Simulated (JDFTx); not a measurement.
**Run report: AgI, band-structure run**

The run: band-structure run of AgI (P6₃mc, 4 atoms in the cell). Method and program: Kohn-Sham DFT of a periodic cell, PBEsol, PseudoDojo-SR-PBEsol-0.4.1-standard, no spin polarisation (JDFTx 1.7.0 (patched build)).

The structure derives from an entry of the Crystallography Open Database.

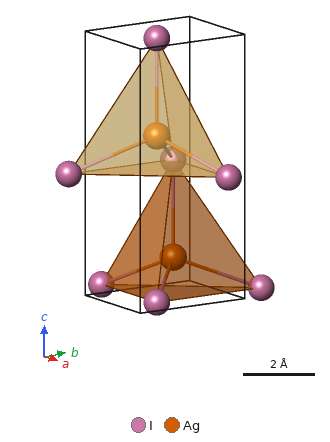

*The structure (polyhedral view of the cell of the calculation, seen slightly off an axis; polyhedra are completed across the faces of the cell). An atom can appear more than once, as a periodic image.*

Input
```
include AgI.lattice
coords-type Lattice
include AgI.ionpos

ion-species pseudo/I.upf
ion-species pseudo/Ag.upf
elec-cutoff 41 328
elec-ex-corr gga-PBEsol
elec-smearing Fermi 0.0018374661
elec-n-bands 34
electronic-minimize nIterations 30 energyDiffThreshold 1e-06
davidson-band-ratio 1.3
forces-output-coords Cartesian
include path.kpoints
symmetries none
fix-electron-density run.$VAR

dump-name bands.$VAR
dump End Ecomponents EigStats BandEigs Kpoints Forces
```

File AgI.lattice
```
lattice \
    8.6738429120    -4.3369214560     0.0000000000 \
    0.0000000000     7.5117683103     0.0000000000 \
    0.0000000000     0.0000000000    14.2107404572
```

File AgI.ionpos
```
ion I      0.3333333333     0.6666666667     0.5000000000 1
ion I      0.6666666667     0.3333333333     0.0000000000 1
ion Ag     0.3333333333     0.6666666667     0.1300000000 1
ion Ag     0.6666666667     0.3333333333     0.6300000000 1
```

File path.kpoints
```
kpoint +0.0000000000 +0.0000000000 +0.0000000000 0.020000000000
kpoint +0.0833333333 +0.0000000000 +0.0000000000 0.020000000000
kpoint +0.1666666667 +0.0000000000 +0.0000000000 0.020000000000
kpoint +0.2500000000 +0.0000000000 +0.0000000000 0.020000000000
kpoint +0.3333333333 +0.0000000000 +0.0000000000 0.020000000000
kpoint +0.4166666667 +0.0000000000 +0.0000000000 0.020000000000
kpoint +0.5000000000 +0.0000000000 +0.0000000000 0.020000000000
kpoint +0.4444444444 +0.1111111111 +0.0000000000 0.020000000000
kpoint +0.3888888889 +0.2222222222 +0.0000000000 0.020000000000
kpoint +0.3333333333 +0.3333333333 +0.0000000000 0.020000000000
kpoint +0.2916666667 +0.2916666667 +0.0000000000 0.020000000000
kpoint +0.2500000000 +0.2500000000 +0.0000000000 0.020000000000
kpoint +0.2083333333 +0.2083333333 +0.0000000000 0.020000000000
kpoint +0.1666666667 +0.1666666667 +0.0000000000 0.020000000000
kpoint +0.1250000000 +0.1250000000 +0.0000000000 0.020000000000
kpoint +0.0833333333 +0.0833333333 +0.0000000000 0.020000000000
kpoint +0.0416666667 +0.0416666667 +0.0000000000 0.020000000000
kpoint +0.0000000000 +0.0000000000 +0.0000000000 0.020000000000
kpoint +0.0000000000 +0.0000000000 +0.1666666667 0.020000000000
kpoint +0.0000000000 +0.0000000000 +0.3333333333 0.020000000000
kpoint +0.0000000000 +0.0000000000 +0.5000000000 0.020000000000
kpoint +0.0714285714 +0.0000000000 +0.5000000000 0.020000000000
kpoint +0.1428571429 +0.0000000000 +0.5000000000 0.020000000000
kpoint +0.2142857143 +0.0000000000 +0.5000000000 0.020000000000
kpoint +0.2857142857 +0.0000000000 +0.5000000000 0.020000000000
kpoint +0.3571428571 +0.0000000000 +0.5000000000 0.020000000000
kpoint +0.4285714286 +0.0000000000 +0.5000000000 0.020000000000
kpoint +0.5000000000 +0.0000000000 +0.5000000000 0.020000000000
kpoint +0.4583333333 +0.0833333333 +0.5000000000 0.020000000000
kpoint +0.4166666667 +0.1666666667 +0.5000000000 0.020000000000
kpoint +0.3750000000 +0.2500000000 +0.5000000000 0.020000000000
kpoint +0.3333333333 +0.3333333333 +0.5000000000 0.020000000000
kpoint +0.2962962963 +0.2962962963 +0.5000000000 0.020000000000
kpoint +0.2592592593 +0.2592592593 +0.5000000000 0.020000000000
kpoint +0.2222222222 +0.2222222222 +0.5000000000 0.020000000000
kpoint +0.1851851852 +0.1851851852 +0.5000000000 0.020000000000
kpoint +0.1481481481 +0.1481481481 +0.5000000000 0.020000000000
kpoint +0.1111111111 +0.1111111111 +0.5000000000 0.020000000000
kpoint +0.0740740741 +0.0740740741 +0.5000000000 0.020000000000
kpoint +0.0370370370 +0.0370370370 +0.5000000000 0.020000000000
kpoint +0.0000000000 +0.0000000000 +0.5000000000 0.020000000000
kpoint +0.5000000000 +0.0000000000 +0.5000000000 0.020000000000
kpoint +0.5000000000 +0.0000000000 +0.3750000000 0.020000000000
kpoint +0.5000000000 +0.0000000000 +0.2500000000 0.020000000000
kpoint +0.5000000000 +0.0000000000 +0.1250000000 0.020000000000
kpoint +0.5000000000 +0.0000000000 +0.0000000000 0.020000000000
kpoint +0.3333333333 +0.3333333333 +0.0000000000 0.020000000000
kpoint +0.3333333333 +0.3333333333 +0.1666666667 0.020000000000
kpoint +0.3333333333 +0.3333333333 +0.3333333333 0.020000000000
kpoint +0.3333333333 +0.3333333333 +0.5000000000 0.020000000000
```

Launch command:
```bash
jdftx -c 2 -i bands.in -o bands.out
```

What the program printed
```
*************** JDFTx 1.7.0 (patched build) ***************

Input parsed successfully to the following command list (including defaults):
[... the input with its defaults ...]

---------- Initializing the Grid ----------
R =
[      8.67384     -4.33692            0  ]
[            0      7.51177            0  ]
[            0            0      14.2107  ]
unit cell volume = 925.914
G =
[   0.724383   0.418223         -0  ]
[          0   0.836446          0  ]
[          0         -0   0.442143  ]
Minimum fftbox size, Smin = [  72  72  116  ]
Chosen fftbox size, S = [  72  72  120  ]

---------- Initializing tighter grid for wavefunction operations ----------
R =
[      8.67384     -4.33692            0  ]
[            0      7.51177            0  ]
[            0            0      14.2107  ]
unit cell volume = 925.914
G =
[   0.724383   0.418223         -0  ]
[          0   0.836446          0  ]
[          0         -0   0.442143  ]
Minimum fftbox size, Smin = [  52  52  84  ]
Chosen fftbox size, S = [  54  54  84  ]

---------- Exchange Correlation functional ----------
Initalized PBEsol GGA exchange.
Initalized PBEsol GGA correlation.

---------- Setting up pseudopotentials ----------
Width of ionic core gaussian charges (only for fluid interactions / plotting) set to 0

Reading pseudopotential file 'pseudo/I.upf':
  'I' pseudopotential, 'PBESOL' functional
  Generated using ONCVPSP code by D. R. Hamann
  7 valence electrons, 2 orbitals, 6 projectors, 1001 radial grid points, with lMax = 2
    5S    l: 0   occupation:  2.0   eigenvalue: -0.641221
    5P    l: 1   occupation:  5.0   eigenvalue: -0.260836
  Core radius for overlap checks: 2.24 bohrs.

Reading pseudopotential file 'pseudo/Ag.upf':
  'Ag' pseudopotential, 'PBESOL' functional
  Generated using ONCVPSP code by D. R. Hamann
  19 valence electrons, 4 orbitals, 6 projectors, 1001 radial grid points, with lMax = 2
    4S    l: 0   occupation:  2.0   eigenvalue: -3.490036
    4P    l: 1   occupation:  6.0   eigenvalue: -2.150336
    4D    l: 2   occupation: 10.0   eigenvalue: -0.273895
    5S    l: 0   occupation:  1.0   eigenvalue: -0.162475
  Core radius for overlap checks: 1.53 bohrs.

Initialized 2 species with 4 total atoms.

Folded 50 k-points by 1x1x1 to 50 k-points.

---------- Setting up k-points, bands, fillings ----------
No reducable k-points.
Computing the number of bands and number of electrons
Calculating initial fillings.
nElectrons:  52.000000   nBands: 34   nStates: 50

----- Setting up reduced wavefunction bases (one per k-point) -----
average nbasis = 11614.640 , ideal nbasis = 11610.214

---------- Setting up ewald sum ----------
Optimum gaussian width for ewald sums = 3.086196 bohr.
Real space sum over 1089 unit cells with max indices [  5  5  4  ]
Reciprocal space sum over 2873 terms with max indices [  6  6  8  ]

---------- Allocating electronic variables ----------
Reading n from file 'run.n' ... done
Initializing wave functions:  linear combination of atomic orbitals
Note: number of bands (34) exceeds available atomic orbitals (28)

----------- Band structure minimization -------------
Minimization will be done independently for each quantum number.

---- Minimization of quantum number:     0  [ +0.0000000 +0.0000000 +0.0000000 ]  0.040000000 ----
BandDavidson: Iter:   0  Eband: -0.442103392749471
BandDavidson: Iter:   1  Eband: -0.487916187840216  dEband: -4.581280e-02
BandDavidson: Iter:   2  Eband: -0.500755760448481  dEband: -1.283957e-02
BandDavidson: Iter:   3  Eband: -0.504827475432794  dEband: -4.071715e-03
[... 628 lines of inner loops ...]
BandDavidson: Iter:   8  Eband: -0.506282686526824  dEband: -1.553695e-06
BandDavidson: Iter:   9  Eband: -0.506283243891937  dEband: -5.573651e-07
BandDavidson: Converged (dEband<1.000000e-06)
	FillingsUpdate:  mu: +0.225725623  nElectrons: 52.000000

Dumping 'bands.eigStats' ...
	eMin: -3.124243 at state 18 ( [ +0.000000 +0.000000 +0.166667 ] spin 0 )
	HOMO: +0.201986 at state 0 ( [ +0.000000 +0.000000 +0.000000 ] spin 0 )
	mu  : +0.225726
	LUMO: +0.247148 at state 0 ( [ +0.000000 +0.000000 +0.000000 ] spin 0 )
	eMax: +0.540051 at state 44 ( [ +0.500000 +0.000000 +0.125000 ] spin 0 )
	HOMO-LUMO gap: +0.045162
	Optical gap  : +0.045162 at state 0 ( [ +0.000000 +0.000000 +0.000000 ] spin 0 )
Done!
```

Key numbers

| quantity | value |
| --- | --- |
| outcome | converged |
| space group (tolerance 0.01 Å) | P6₃mc (186) |
| electrons treated | 52 |
| gap on the band path | 1.23 eV |
| hardware | 2 threads of Intel Xeon (Granite Rapids), 32 GiB of memory available, shared host |
| wall time | 66 s (CPU time 1.9 min) |
| peak memory | 0.43 GiB |

Notes

Points of doubt noted for this run: coarse mesh. The k-point mesh is coarse for a cell of this size, so the results may not be converged.
